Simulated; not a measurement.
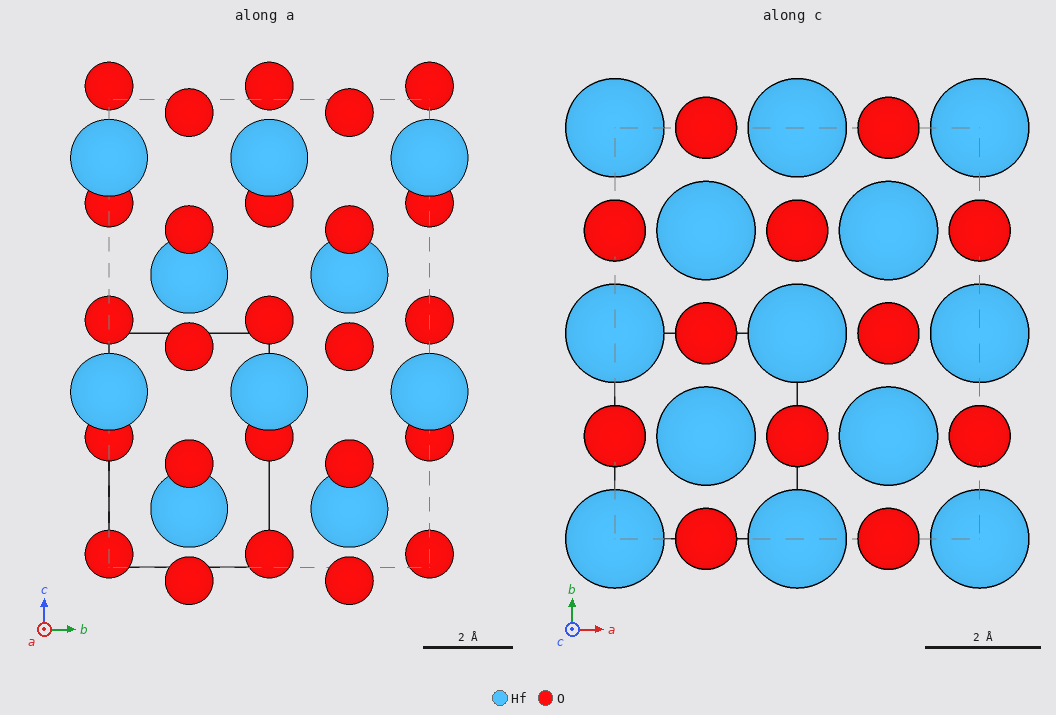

Spheres-only representation of a periodic structure, projected along the a axis and along the c axis. The conventional unit cell (solid box) is repeated to 2×2×2 cells.

HfO₂, space group Pmmn (No. 59), a = 3.20 Å, b = 3.60 Å, c = 5.26 Å, α = 90.00°, β = 90.00°, γ = 90.00°.

The calculation used DFT PBE, scalar-relativistic, plane waves, PAW, with a kinetic-energy cutoff of 420 eV, the zone sampled with 6×6×4 points, Gaussian smearing of 0.05 eV, no spin polarisation.

Q: Classify it as metallic or gapped, with the value.

A: An insulator at this level, with a gap of 4.85 eV on the k-mesh (the true edges may lie between mesh points, so the gap can be somewhat smaller).

Q: What pressure does the calculation give for this cell?

A: The computed pressure is 42.7 GPa (compressed: it would expand). The stress isn't hydrostatic: its largest component is 77.2 GPa in size.

The cell started as a structure listed in the Materials Project. The cell was then strained or its atoms displaced on purpose. A calculation with the program used it as input.

At this level of theory the cell isn't at rest (compressed, at 43 GPa and forces up to 3.7 eV/Å), so its distances can differ from those at equilibrium, the more so the softer the solid.

Cost: the PBE single point behind this (6 atoms in its input) needed 6.2 s on one thread of Arm Neoverse V2, with a peak memory of 0.38 GiB. The command was `dft run input.yaml --threads 1 --pin off --max-ram 2560MiB --backend cpu --events-out ev --progress --plain --runs-dir out`. The host was shared, and the program was a development build.
